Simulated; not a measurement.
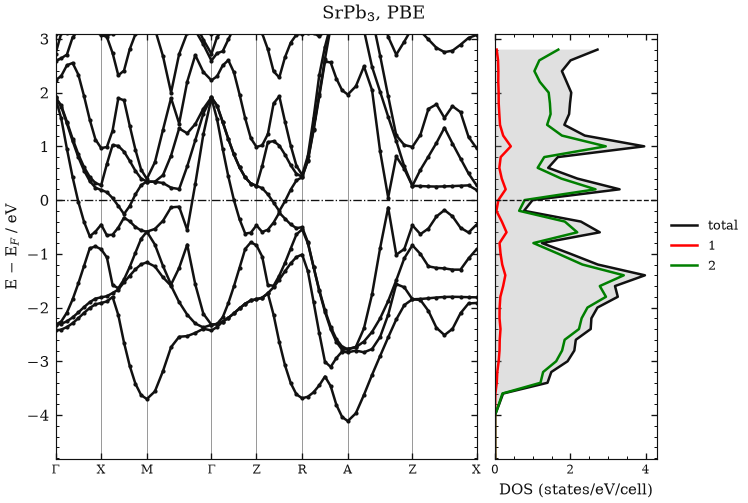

Band structure and density of states. Energies are counted from the Fermi level. The path runs straight from each named point to the next. The partial curves are projected on Löwdin-orthogonalised atomic shells.

The material is SrPb3, space group P4/mmm (No. 123), 4 atoms in the cell.

Computed with an electronic-structure code: DFT, PBE, PAW with the program's default frozen-core files, scalar-relativistic, no spin polarisation, 7×7×7 k mesh, 420 eV cutoff, Fermi-Dirac smearing of 0.03 eV.

The numbered curves are projections. Which is which? The candidates: Pb 6p, Pb 6s.

1 is Pb 6s; 2 is Pb 6p.

Is there a gap at the Fermi level?

A metal: 2 bands cross the Fermi level along this path.

Spin-orbit coupling is left out, which matters for Pb.

The run behind this (4 atoms in its input) needed 44 s on one thread (processor not recorded). The program was a development build.
